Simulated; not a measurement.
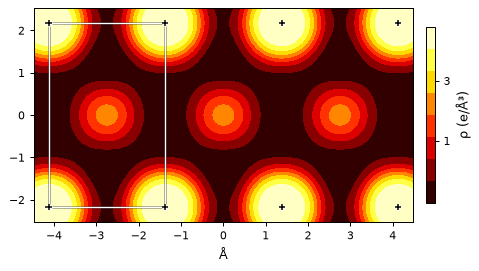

The valence pseudo-density on a plane through atoms (crosses mark nuclei in the plane).

These are results of an electronic-structure code, DFT PBE, scalar-relativistic, plane waves, PAW, not measurements.

Candidates:
A. WN, a = 2.87 Å, b = 2.87 Å, c = 2.90 Å, α = 90.00°, β = 90.00°, γ = 120.00°. Space group P-6m2; computed without spin polarisation.
B. Os, a = 2.75 Å, b = 2.75 Å, c = 4.35 Å, α = 90.00°, β = 90.00°, γ = 120.00°. Space group P6₃/mmc; a generated structure, not necessarily the stable one; computed without spin polarisation.
C. K2Te, a = 8.23 Å, b = 8.23 Å, c = 8.23 Å, α = 90.00°, β = 90.00°, γ = 90.00°. Space group Fm-3m.

> Which system is this?

Candidate B: Os on the (100) plane of the conventional cell, which holds Os. Os–Os (2.75 Å): ρ at the midpoint is about 0.43 e/Å³.

Timing: 3 timed runs behind this (PBE cell relaxation; inputs of 2 to 3 atoms) needed 8.4 to 78 s of wall time each, on one thread of AMD EPYC 9R45 (Zen 5) or Intel Xeon Platinum 8259CL (Skylake/Cascade Lake). The hosts were shared, and the program was a development build.
